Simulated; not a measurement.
Run report: Zn₁₈TeO₁₇, geometry relaxation (part 3 of 3)

The same run, continued: Zn₁₈TeO₁₇ (defect cell, 36 atoms in the cell); DFT PBEsol, scalar-relativistic, plane waves, PAW, no spin polarisation; cutoff 420 eV, 2×2×2 k-mesh, Gaussian smearing of 0.02 eV. The structure derives from a Materials Project entry. It belongs to a series of runs on one base structure; here: Te_O, charge +0, atoms relaxed at the host's cell.

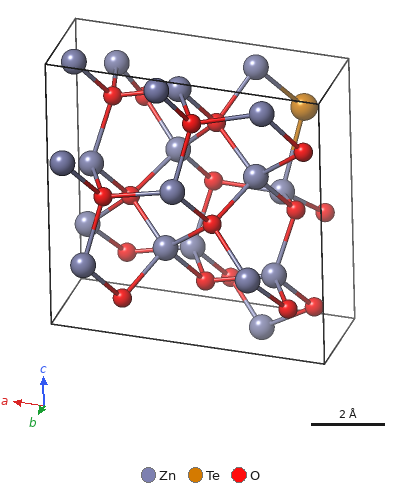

Figure 1. The geometry at step 5 of the log (ball-and-stick view of the cell of the calculation, seen at an oblique angle).

**Trajectory as extended XYZ, continued**
```
36
Lattice="4.8458 -2.7977 -5.2139 -4.8458 -2.7977 -5.2139 0.0000 5.5954 -5.2139" Properties=species:S:1:pos:R:3:forces:R:3 step=2 energy=-75494.26617
Zn    0.0000    3.7303   -8.0102    0.0000   0.0000  -4.3878
Zn    3.2257   -1.8659   -7.8158   -0.0448  -0.0212   0.1046
Zn   -1.6136    0.9371  -13.0298    0.0041   0.0494   0.1046
Zn    1.6122    0.9288   -7.8158   -0.0407  -0.0282   0.1046
Zn   -3.2257   -1.8659   -7.8158    0.0448  -0.0212   0.1046
Zn    1.6136    0.9371  -13.0298   -0.0041   0.0494   0.1046
Zn    0.0000   -1.8651  -13.0283    0.0000   0.0000   0.0144
Zn    0.0000   -1.8651   -7.8178    0.0000   0.0000  -0.0904
Zn   -1.6122    0.9288   -7.8158    0.0407  -0.0282   0.1046
Zn   -1.6139   -0.9334   -5.2157   -0.1556   0.0898  -0.1203
Zn    1.6131   -0.9338  -10.4237    0.0146   0.0084  -0.0106
Zn    1.6139   -0.9334   -5.2157    0.1556   0.0898  -0.1203
Zn    0.0000    1.8668  -10.4296    0.0000  -0.1796  -0.1203
Zn    0.0000    1.6812   -5.1461    0.0000  -4.2771   1.4822
Zn    0.0000   -3.7278  -10.4237    0.0000  -0.0169  -0.0106
Zn    3.0712    1.9571  -10.3600   -3.7041   2.1386   1.4822
Zn   -1.6131   -0.9338  -10.4237   -0.0146   0.0084  -0.0106
Zn   -3.0712    1.9571  -10.3600    3.7041   2.1386   1.4822
Te    0.0000    3.7303   -5.8400    0.0000   0.0000   0.0017
O     3.2207   -1.8384   -5.8444   -0.2324   0.4266  -0.0440
O    -1.5872    0.9278  -11.0583    0.4857  -0.0121  -0.0440
O     1.6335    0.9107   -5.8444    0.2533  -0.4145  -0.0440
O    -3.2207   -1.8384   -5.8444    0.2324   0.4266  -0.0440
O     1.5872    0.9278  -11.0583   -0.4857  -0.0121  -0.0440
O     0.0000   -1.8651  -11.0552    0.0000   0.0000  -0.0505
O     0.0000   -1.8651   -5.8426    0.0000   0.0000   0.0574
O    -1.6335    0.9107   -5.8444   -0.2533  -0.4145  -0.0440
O    -1.6332   -0.9222   -3.2566   -0.3006   0.1735  -0.5084
O     1.6145   -0.9330   -8.4487   -0.0265  -0.0153  -0.0055
O     1.6332   -0.9222   -3.2566    0.3006   0.1735  -0.5084
O     0.0000    1.8444   -8.4706    0.0000  -0.3471  -0.5084
O     0.0000    1.8524   -3.2061    0.0000  -0.3310   0.5265
O     0.0000   -3.7294   -8.4487    0.0000   0.0306  -0.0055
O     3.2195    1.8715   -8.4201   -0.2866   0.1655   0.5265
O    -1.6145   -0.9330   -8.4487    0.0265  -0.0153  -0.0055
O    -3.2195    1.8715   -8.4201    0.2866   0.1655   0.5265
36
Lattice="4.8458 -2.7977 -5.2139 -4.8458 -2.7977 -5.2139 0.0000 5.5954 -5.2139" Properties=species:S:1:pos:R:3:forces:R:3 step=3 energy=-75496.05504
Zn    0.0000    3.7303   -8.1429    0.0000   0.0000  -1.6654
Zn    3.2104   -1.8764   -7.8064   -0.0295  -0.0572   0.1024
Zn   -1.6150    0.9556  -13.0203   -0.0348   0.0541   0.1024
Zn    1.5954    0.9208   -7.8064   -0.0643   0.0031   0.1024
Zn   -3.2104   -1.8764   -7.8064    0.0295  -0.0572   0.1024
Zn    1.6150    0.9556  -13.0203    0.0348   0.0541   0.1024
Zn    0.0000   -1.8651  -13.0287    0.0000   0.0000  -0.1379
Zn    0.0000   -1.8651   -7.8316    0.0000   0.0000  -0.1268
Zn   -1.5954    0.9208   -7.8064    0.0643   0.0031   0.1024
Zn   -1.6160   -0.9321   -5.2431   -0.0993   0.0573  -0.1271
Zn    1.6109   -0.9351  -10.4264    0.0257   0.0148  -0.0357
Zn    1.6160   -0.9321   -5.2431    0.0993   0.0573  -0.1271
Zn    0.0000    1.8643  -10.4571    0.0000  -0.1147  -0.1271
Zn    0.0000    1.5662   -5.0841    0.0000  -1.6246   0.6800
Zn    0.0000   -3.7253  -10.4264    0.0000  -0.0296  -0.0357
Zn    2.9717    2.0146  -10.2980   -1.4069   0.8123   0.6800
Zn   -1.6109   -0.9351  -10.4264   -0.0257   0.0148  -0.0357
Zn   -2.9717    2.0146  -10.2980    1.4069   0.8123   0.6800
Te    0.0000    3.7303   -5.8417    0.0000   0.0000  -0.0754
O     3.2133   -1.8179   -5.8448   -0.0827   0.2188  -0.0754
O    -1.5657    0.9239  -11.0588    0.2308  -0.0378  -0.0754
O     1.6476    0.8940   -5.8448    0.1482  -0.1810  -0.0754
O    -3.2133   -1.8179   -5.8448    0.0827   0.2188  -0.0754
O     1.5657    0.9239  -11.0588   -0.2308  -0.0378  -0.0754
O     0.0000   -1.8651  -11.0600    0.0000   0.0000   0.0248
O     0.0000   -1.8651   -5.8569    0.0000   0.0000   0.0685
O    -1.6476    0.8940   -5.8448   -0.1482  -0.1810  -0.0754
O    -1.6534   -0.9105   -3.3017   -0.1856   0.1072  -0.2104
O     1.6121   -0.9344   -8.4528   -0.0130  -0.0075   0.0005
O     1.6534   -0.9105   -3.3017    0.1856   0.1072  -0.2104
O     0.0000    1.8210   -8.5156    0.0000  -0.2143  -0.2104
O     0.0000    1.8247   -3.1510    0.0000  -0.1363   0.2763
O     0.0000   -3.7266   -8.4528    0.0000   0.0150   0.0005
O     3.1955    1.8854   -8.3650   -0.1181   0.0682   0.2763
O    -1.6121   -0.9344   -8.4528    0.0130  -0.0075   0.0005
O    -3.1955    1.8854   -8.3650    0.1181   0.0682   0.2763
36
Lattice="4.8458 -2.7977 -5.2139 -4.8458 -2.7977 -5.2139 0.0000 5.5954 -5.2139" Properties=species:S:1:pos:R:3:forces:R:3 step=4 energy=-75496.56559
Zn    0.0000    3.7303   -8.2514    0.0000   0.0000  -0.3141
Zn    3.1954   -1.8923   -7.7943   -0.0231  -0.0697   0.0623
Zn   -1.6212    0.9766  -13.0082   -0.0488   0.0549   0.0623
Zn    1.5742    0.9157   -7.7943   -0.0719   0.0148   0.0623
Zn   -3.1954   -1.8923   -7.7943    0.0231  -0.0697   0.0623
Zn    1.6212    0.9766  -13.0082    0.0488   0.0549   0.0623
Zn    0.0000   -1.8651  -13.0369    0.0000   0.0000  -0.1791
Zn    0.0000   -1.8651   -7.8569    0.0000   0.0000  -0.1258
Zn   -1.5742    0.9157   -7.7943    0.0719   0.0148   0.0623
Zn   -1.6206   -0.9295   -5.2777   -0.0171   0.0099  -0.1210
Zn    1.6115   -0.9347  -10.4328    0.0126   0.0073  -0.0488
Zn    1.6206   -0.9295   -5.2777    0.0171   0.0099  -0.1210
Zn    0.0000    1.8590  -10.4916    0.0000  -0.0197  -0.1210
Zn    0.0000    1.4813   -5.0185    0.0000  -0.2857   0.2480
Zn    0.0000   -3.7260  -10.4328    0.0000  -0.0146  -0.0488
Zn    2.8981    2.0570  -10.2325   -0.2474   0.1428   0.2480
Zn   -1.6115   -0.9347  -10.4328   -0.0126   0.0073  -0.0488
Zn   -2.8981    2.0570  -10.2325    0.2474   0.1428   0.2480
Te    0.0000    3.7303   -5.8468    0.0000   0.0000  -0.0239
O     3.2105   -1.8093   -5.8450    0.0055   0.0037  -0.0473
O    -1.5569    0.9220  -11.0590    0.0004  -0.0066  -0.0473
O     1.6536    0.8873   -5.8450    0.0059   0.0029  -0.0473
O    -3.2105   -1.8093   -5.8450   -0.0055   0.0037  -0.0473
O     1.5569    0.9220  -11.0590   -0.0004  -0.0066  -0.0473
O     0.0000   -1.8651  -11.0661    0.0000   0.0000   0.1008
O     0.0000   -1.8651   -5.8776    0.0000   0.0000   0.0882
O    -1.6536    0.8873   -5.8450   -0.0059   0.0029  -0.0473
O    -1.6705   -0.9006   -3.3462   -0.0408   0.0236   0.0322
O     1.6130   -0.9339   -8.4585    0.0018   0.0011   0.0164
O     1.6705   -0.9006   -3.3462    0.0408   0.0236   0.0322
O     0.0000    1.8013   -8.5601    0.0000  -0.0471   0.0322
O     0.0000    1.7979   -3.0912    0.0000   0.0249  -0.0054
O     0.0000   -3.7277   -8.4585    0.0000  -0.0021   0.0164
O     3.1723    1.8988   -8.3051    0.0215  -0.0124  -0.0054
O    -1.6130   -0.9339   -8.4585   -0.0018   0.0011   0.0164
O    -3.1723    1.8988   -8.3051   -0.0215  -0.0124  -0.0054
36
Lattice="4.8458 -2.7977 -5.2139 -4.8458 -2.7977 -5.2139 0.0000 5.5954 -5.2139" Properties=species:S:1:pos:R:3:forces:R:3 step=5 energy=-75496.57746
Zn    0.0000    3.7303   -8.2696    0.0000   0.0000  -0.0705
Zn    3.1909   -1.9208   -7.7714   -0.0453   0.0720  -0.0874
Zn   -1.6436    0.9947  -12.9854    0.0850   0.0033  -0.0874
Zn    1.5473    0.9261   -7.7714    0.0397  -0.0752  -0.0874
Zn   -3.1909   -1.9208   -7.7714    0.0453   0.0720  -0.0874
Zn    1.6436    0.9947  -12.9854   -0.0850   0.0033  -0.0874
Zn    0.0000   -1.8651  -13.1400    0.0000   0.0000   0.5203
Zn    0.0000   -1.8651   -7.9247    0.0000   0.0000   0.1193
Zn   -1.5473    0.9261   -7.7714   -0.0397  -0.0752  -0.0874
Zn   -1.6217   -0.9289   -5.3185    0.0423  -0.0244   0.0896
Zn    1.6166   -0.9318  -10.4525   -0.1188  -0.0686   0.0491
Zn    1.6217   -0.9289   -5.3185   -0.0423  -0.0244   0.0896
Zn    0.0000    1.8578  -10.5325    0.0000   0.0488   0.0896
Zn    0.0000    1.4707   -4.9621    0.0000  -0.1726  -0.0578
Zn    0.0000   -3.7319  -10.4525    0.0000   0.1371   0.0491
Zn    2.8889    2.0624  -10.1760   -0.1495   0.0863  -0.0578
Zn   -1.6166   -0.9318  -10.4525    0.1188  -0.0686   0.0491
Zn   -2.8889    2.0624  -10.1760    0.1495   0.0863  -0.0578
Te    0.0000    3.7303   -5.8281    0.0000   0.0000  -0.2471
O     3.2121   -1.8254   -5.8370   -0.0205  -0.0129   0.0121
O    -1.5716    0.9287  -11.0510   -0.0009   0.0242   0.0121
O     1.6404    0.8967   -5.8370   -0.0215  -0.0113   0.0121
O    -3.2121   -1.8254   -5.8370    0.0205  -0.0129   0.0121
O     1.5716    0.9287  -11.0510    0.0009   0.0242   0.0121
O     0.0000   -1.8651  -11.0817    0.0000   0.0000  -0.0928
O     0.0000   -1.8651   -5.8983    0.0000   0.0000  -0.0634
O    -1.6404    0.8967   -5.8370    0.0215  -0.0113   0.0121
O    -1.6666   -0.9029   -3.3598   -0.0101   0.0059  -0.1223
O     1.6257   -0.9266   -8.4592    0.0310   0.0179  -0.0133
O     1.6666   -0.9029   -3.3598    0.0101   0.0059  -0.1223
O     0.0000    1.8058   -8.5737    0.0000  -0.0117  -0.1223
O     0.0000    1.7893   -3.0656    0.0000  -0.0915   0.1502
O     0.0000   -3.7423   -8.4592    0.0000  -0.0358  -0.0133
O     3.1648    1.9031   -8.2796   -0.0792   0.0457   0.1502
O    -1.6257   -0.9266   -8.4592   -0.0310   0.0179  -0.0133
O    -3.1648    1.9031   -8.2796    0.0792   0.0457   0.1502
36
Lattice="4.8458 -2.7977 -5.2139 -4.8458 -2.7977 -5.2139 0.0000 5.5954 -5.2139" Properties=species:S:1:pos:R:3:forces:R:3 step=6 energy=-75496.61696
Zn    0.0000    3.7303   -8.2935    0.0000   0.0000   0.0179
Zn    3.1882   -1.9153   -7.7830   -0.0014  -0.0050   0.0011
Zn   -1.6376    0.9943  -12.9969   -0.0036   0.0037   0.0011
Zn    1.5506    0.9211   -7.7830   -0.0050   0.0012   0.0011
Zn   -3.1882   -1.9153   -7.7830    0.0014  -0.0050   0.0011
Zn    1.6376    0.9943  -12.9969    0.0036   0.0037   0.0011
Zn    0.0000   -1.8651  -13.0496    0.0000   0.0000   0.0014
Zn    0.0000   -1.8651   -7.9057    0.0000   0.0000   0.0169
Zn   -1.5506    0.9211   -7.7830    0.0050   0.0012   0.0011
Zn   -1.6211   -0.9292   -5.3190    0.0035  -0.0020  -0.0027
Zn    1.6179   -0.9311  -10.4438    0.0135   0.0078  -0.0029
Zn    1.6211   -0.9292   -5.3190   -0.0035  -0.0020  -0.0027
Zn    0.0000    1.8584  -10.5330    0.0000   0.0040  -0.0027
Zn    0.0000    1.4653   -4.9625    0.0000   0.0197  -0.0090
Zn    0.0000   -3.7333  -10.4438    0.0000  -0.0156  -0.0029
Zn    2.8843    2.0650  -10.1764    0.0171  -0.0099  -0.0090
Zn   -1.6179   -0.9311  -10.4438   -0.0135   0.0078  -0.0029
Zn   -2.8843    2.0650  -10.1764   -0.0171  -0.0099  -0.0090
Te    0.0000    3.7303   -5.8512    0.0000   0.0000  -0.0392
O     3.2101   -1.8255   -5.8422    0.0226   0.0086  -0.0007
O    -1.5707    0.9304  -11.0562   -0.0038  -0.0239  -0.0007
O     1.6394    0.8951   -5.8422    0.0187   0.0152  -0.0007
O    -3.2101   -1.8255   -5.8422   -0.0226   0.0086  -0.0007
O     1.5707    0.9304  -11.0562    0.0038  -0.0239  -0.0007
O     0.0000   -1.8651  -11.0551    0.0000   0.0000   0.0204
O     0.0000   -1.8651   -5.8998    0.0000   0.0000  -0.0183
O    -1.6394    0.8951   -5.8422   -0.0187   0.0152  -0.0007
O    -1.6707   -0.9005   -3.3733   -0.0159   0.0092  -0.0053
O     1.6234   -0.9278   -8.4593   -0.0111  -0.0064  -0.0097
O     1.6707   -0.9005   -3.3733    0.0159   0.0092  -0.0053
O     0.0000    1.8011   -8.5872    0.0000  -0.0184  -0.0053
O     0.0000    1.7922   -3.0554    0.0000   0.0017   0.0290
O     0.0000   -3.7397   -8.4593    0.0000   0.0128  -0.0097
O     3.1673    1.9016   -8.2693    0.0014  -0.0008   0.0290
O    -1.6234   -0.9278   -8.4593    0.0111  -0.0064  -0.0097
O    -3.1673    1.9016   -8.2693   -0.0014  -0.0008   0.0290
36
Lattice="4.8458 -2.7977 -5.2139 -4.8458 -2.7977 -5.2139 0.0000 5.5954 -5.2139" Properties=species:S:1:pos:R:3:forces:R:3 step=7 energy=-75496.61773
Zn    0.0000    3.7303   -8.3042    0.0000   0.0000  -0.0091
Zn    3.1885   -1.9176   -7.7825   -0.0102   0.0075  -0.0004
Zn   -1.6397    0.9952  -12.9965    0.0116   0.0051  -0.0004
Zn    1.5488    0.9225   -7.7825    0.0014  -0.0126  -0.0004
Zn   -3.1885   -1.9176   -7.7825    0.0102   0.0075  -0.0004
Zn    1.6397    0.9952  -12.9965   -0.0116   0.0051  -0.0004
Zn    0.0000   -1.8651  -13.0393    0.0000   0.0000   0.0133
Zn    0.0000   -1.8651   -7.9078    0.0000   0.0000  -0.0013
Zn   -1.5488    0.9225   -7.7825   -0.0014  -0.0126  -0.0004
Zn   -1.6218   -0.9288   -5.3250   -0.0057   0.0033  -0.0063
Zn    1.6203   -0.9296  -10.4420   -0.0059  -0.0034   0.0038
Zn    1.6218   -0.9288   -5.3250    0.0057   0.0033  -0.0063
Zn    0.0000    1.8576  -10.5390    0.0000  -0.0065  -0.0063
Zn    0.0000    1.4731   -4.9597    0.0000  -0.0090   0.0093
Zn    0.0000   -3.7361  -10.4420    0.0000   0.0068   0.0038
Zn    2.8910    2.0612  -10.1736   -0.0078   0.0045   0.0093
Zn   -1.6203   -0.9296  -10.4420    0.0059  -0.0034   0.0038
Zn   -2.8910    2.0612  -10.1736    0.0078   0.0045   0.0093
Te    0.0000    3.7303   -5.8634    0.0000   0.0000  -0.0160
O     3.2127   -1.8267   -5.8416   -0.0102  -0.0165   0.0044
O    -1.5730    0.9288  -11.0556   -0.0092   0.0170   0.0044
O     1.6396    0.8979   -5.8416   -0.0193  -0.0006   0.0044
O    -3.2127   -1.8267   -5.8416    0.0102  -0.0165   0.0044
O     1.5730    0.9288  -11.0556    0.0092   0.0170   0.0044
O     0.0000   -1.8651  -11.0436    0.0000   0.0000  -0.0177
O     0.0000   -1.8651   -5.9036    0.0000   0.0000   0.0118
O    -1.6396    0.8979   -5.8416    0.0193  -0.0006   0.0044
O    -1.6739   -0.8987   -3.3790    0.0186  -0.0107   0.0052
O     1.6232   -0.9280   -8.4585    0.0115   0.0066   0.0104
O     1.6739   -0.8987   -3.3790   -0.0186  -0.0107   0.0052
O     0.0000    1.7975   -8.5930    0.0000   0.0215   0.0052
O     0.0000    1.7940   -3.0489    0.0000   0.0035  -0.0243
O     0.0000   -3.7394   -8.4585    0.0000  -0.0132   0.0104
O     3.1689    1.9007   -8.2628    0.0030  -0.0018  -0.0243
O    -1.6232   -0.9280   -8.4585   -0.0115   0.0066   0.0104
O    -3.1689    1.9007   -8.2628   -0.0030  -0.0018  -0.0243
```

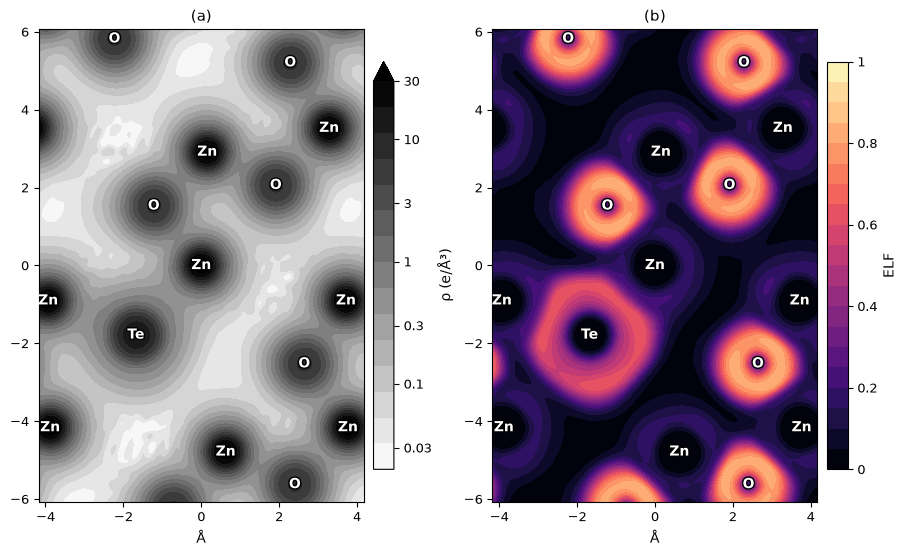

Figure 2. (a) valence charge density (pseudo); (b) ELF on the (101̄) plane of the calculation cell. Zn–Te (2.44 Å): the density is about 0.51 e/Å³ at the midpoint; the ELF is about 0.55 at the midpoint. Zn–O (1.95 Å): ρ at the midpoint is about 0.63 e/Å³; the ELF is about 0.25 at the midpoint. Zn–O (1.95 Å): ρ is about 0.63 e/Å³ halfway; the ELF is about 0.25 at the midpoint. The density dies away to nearly zero in the voids. The plotted fields are those of the smooth pseudo-waves, so they aren't physical inside the PAW spheres.

**Results in brief**

- outcome: converged
- electrons treated: 334
- free energy: −75496.6177 eV
- Fermi energy: 9.344 eV
- gap on the k-point mesh: 1.43 eV
- final volume: 424.11 Å³
- largest force (length of the vector) at the end: 0.025 eV/Å
- wall time: 45 s (CPU time 5.6 min)
- peak memory: 1.2 GiB

Hardware: 8 threads of Arm Neoverse V1. The machine was shared with other jobs. The program was a development build.
